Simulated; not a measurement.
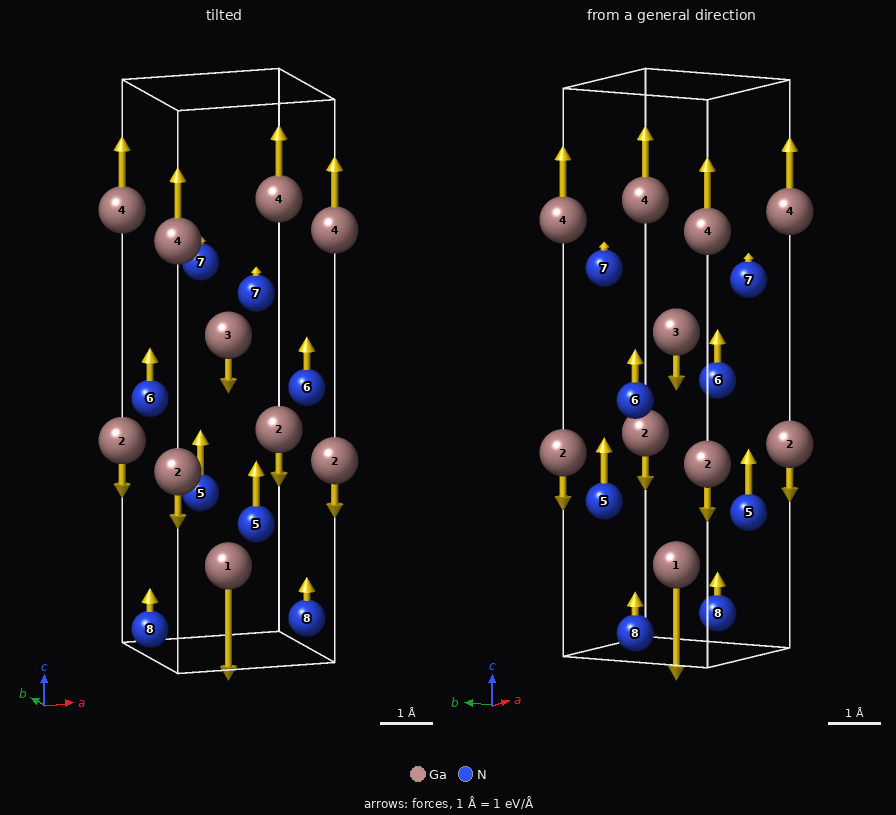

An orthographic spheres-only view of the structure, slightly off an axis and from a general direction. The outline marks the simulation cell. The arrows are the computed forces on the atoms.

System: GaN. Computational set-up: unnamed code, DFT PBE, scalar-relativistic, plane waves, PAW, a 420 eV plane-wave basis, k-grid 8×8×3, Gaussian smearing of 0.05 eV, no spin polarisation.

### Is the structure at rest?

No. The atoms still feel forces of up to about 1.8 eV/Å, far above a usual threshold of 0.01 to 0.03 eV/Å.

### Where does the largest force act?

Ga1, about 1.8 eV/Å.

The model was built from a structure listed in the Materials Project. The crystal was then opened or pressed together across a cut. It went into a calculation with the program.

Cost: the PBE single point behind this (8 atoms in its input) needed 12 s of wall time on 2 threads of Arm Neoverse V2, with a peak memory of 0.45 GiB. The host was shared, and the program was a development build.
